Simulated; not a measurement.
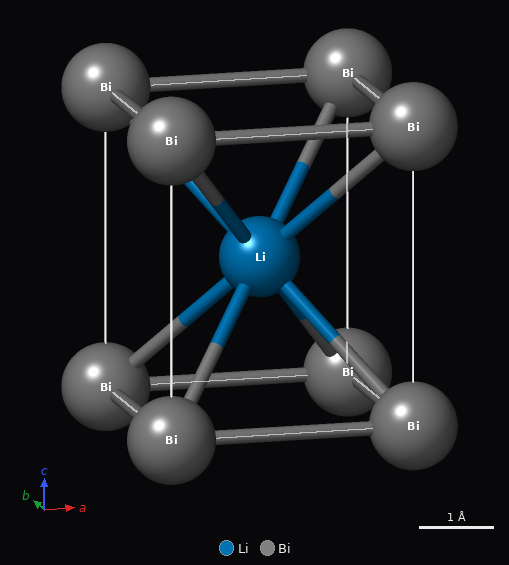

Structure drawing (ball-and-stick), viewed slightly off an axis. The parallelepiped is the conventional unit cell.

Cell dimensions are a = 3.41 Å, b = 3.41 Å, c = 4.17 Å, α = 90.00°, β = 90.00°, γ = 90.00°.

Connected in the drawing: Bi–Bi up to 3.43 Å, Bi–Li up to 3.59 Å (cut-off distances).

Question: What is the formula unit?

Answer: LiBi. The cell holds 1 Li, 1 Bi, counting shared atoms by their share.

Question: Which of the 230 space groups is it?

Answer: P4/mmm (No. 123), with Li on 1d and Bi on 1a.

Question: Which prototype does it follow?

Answer: CuAu (L1₀) type.

Origin of the cell: a structure listed in the Materials Project. The cell was then strained or its atoms displaced on purpose. It was the input of a calculation with the program.

The PBEsol single point behind this (2 atoms in its input) took 16 s of wall time on one thread (processor not recorded). The program was a development build.
